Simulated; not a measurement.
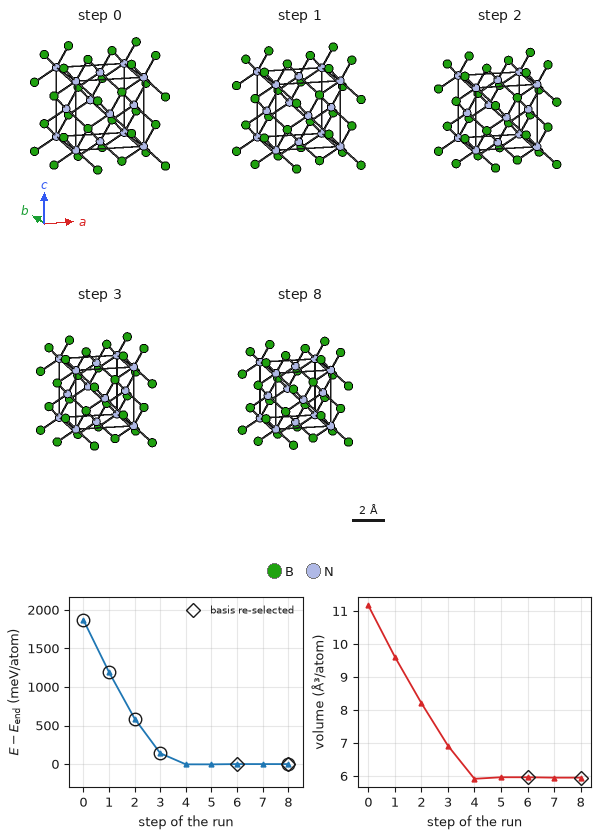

Frames of a relaxation of a crystal of BN (a generated structure, set up in F-43m) (coarse preliminary run), marked on the history of the run. A ball-and-stick model of the conventional cell (4 times the calculation's cell), seen slightly off an axis. Lengths and directions refer to the drawn axes.

Case: Al → B, Sb → N on all its sites, cell and atoms relaxed.

Theory: DFT PBE, scalar-relativistic, plane waves, PAW. Settings: plane-wave cutoff 420 eV; k-point mesh 8 × 8 × 8; occupations gaussian; smearing width 0.1 eV; no spin polarisation; cell and atoms relaxed; force threshold 0.05 eV/Å; at most 60 steps.

> What happens along the run?

Over 6 accepted moves (8 points after the start) the energy falls by 1871 meV per atom. All forces vanish by symmetry, so only the cell relaxes. Pressure: −67.59 GPa at the start and 0.00 GPa at the end. The SCF was repeated twice at an unchanged geometry on a basis and grid sized afresh for the cell, which shifted the energy by 3.6 meV per atom at most. The atoms keep their places relative to the cell (all moves are under 0.005 Å). Cell: a = b = c 4.471 → 3.625 Å (−18.9 %). Volume −46.7 %. Some distances before and after: B–N 1.936 → 1.570 Å. The space group stays F-43m (No. 216). Cost: 5.9 s on 1 thread of Arm Neoverse V2 (shared host), peak memory 0.26 GiB. Energy changes below include the shifts from bases selected anew. From step 0 to 1: volume −13.9 %, energy −678 meV per atom. From step 1 to 2: volume −14.6 %, energy −603 meV per atom. From step 2 to 3: volume −15.7 %, energy −449 meV per atom. From step 3 to 8: volume −14.0 %, energy −141 meV per atom.
